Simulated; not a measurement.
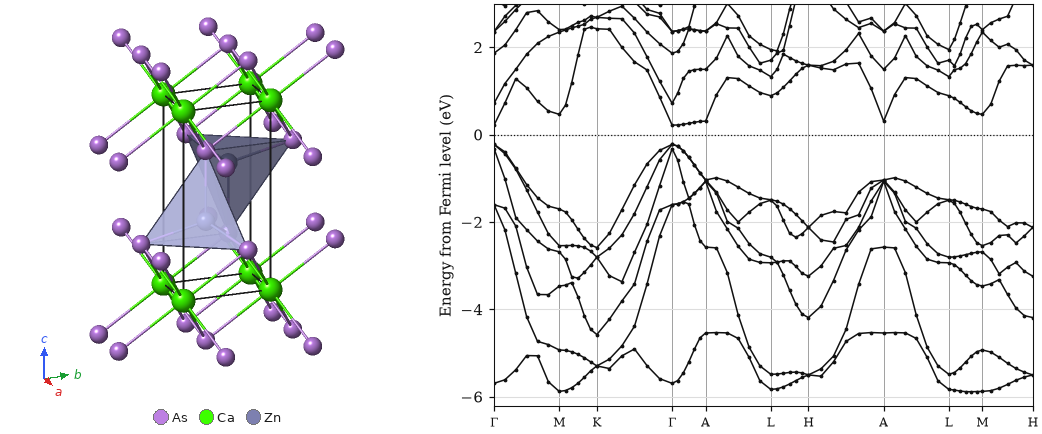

Band structure of CaZn2As2, space group P-3m1 (No. 164), 5 atoms in the cell, a database entry, rescaled, beside the structure. DFT with PBE, PAW plane waves, no spin polarisation, 7×7×4 k mesh, 420 eV cutoff. Energies are counted from the Fermi level. The path runs straight from each named point to the next. The path has few k points, so lines between them are rough.

The bands leave a gap. The gap along this path is 0.44 eV and direct: both edges lie at Γ. Two bands meet at the valence-band top at Γ: it is doubly degenerate (spin aside). The next level lies only 0.10 eV lower. The top valence band spans 2.4 eV and the lowest conduction band 2.2 eV. The direct gaps are 0.44 eV at Γ, 2.38 eV at L and 3.72 eV at H.

Run time: the run behind this (5 atoms in its input) took 40 s of wall time on one thread (processor not recorded). The program was a development build.
